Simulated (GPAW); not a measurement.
Sc₃InC

```xyz
5
Lattice="4.5506 0.0000 0.0000 0.0000 4.5506 0.0000 0.0000 0.0000 4.5506" Properties=species:S:1:pos:R:3 pbc="T T T"
In    0.0000    0.0000    0.0000
Sc    2.2753    2.2753    0.0000
Sc    0.0000    2.2753    2.2753
Sc    2.2753    0.0000    2.2753
C     2.2753    2.2753    2.2753
```

Space group Pm-3m; a cell that goes back to a database of computed crystals (as listed there, or changed since), not necessarily the ambient phase.

Computed with Kohn-Sham DFT of a periodic cell, PBE, GPAW PAW data sets (gpaw-data 1.2.1) (GPAW 26.7.0).

Question: Predict the valence pseudo-density and electron localisation function between the atoms.

Answer: Sc–C (2.28 Å): ρ is about 0.41 e/Å³ halfway; the ELF peaks at about 0.80 in the valence shell of C, 0.7 Å from its nucleus, and is about 0.25 at the midpoint.
Sc–In (3.22 Å): the density is about 0.15 e/Å³ at the midpoint; the ELF is about 0.45 at the midpoint.

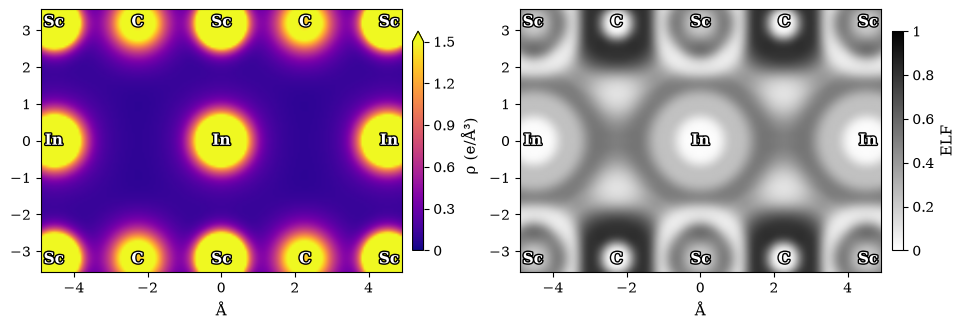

Computed valence pseudo-density and electron localisation function on the (110) plane of the conventional cell, in this order. 

In a PAW calculation such maps are meaningful between the atoms, not at the nuclei.

Run time: the PBE single point behind this (5 atoms in its input) needed 69 s on one thread of Intel Xeon Platinum 8375C (Ice Lake). The host was shared with other jobs, which can slow a run.
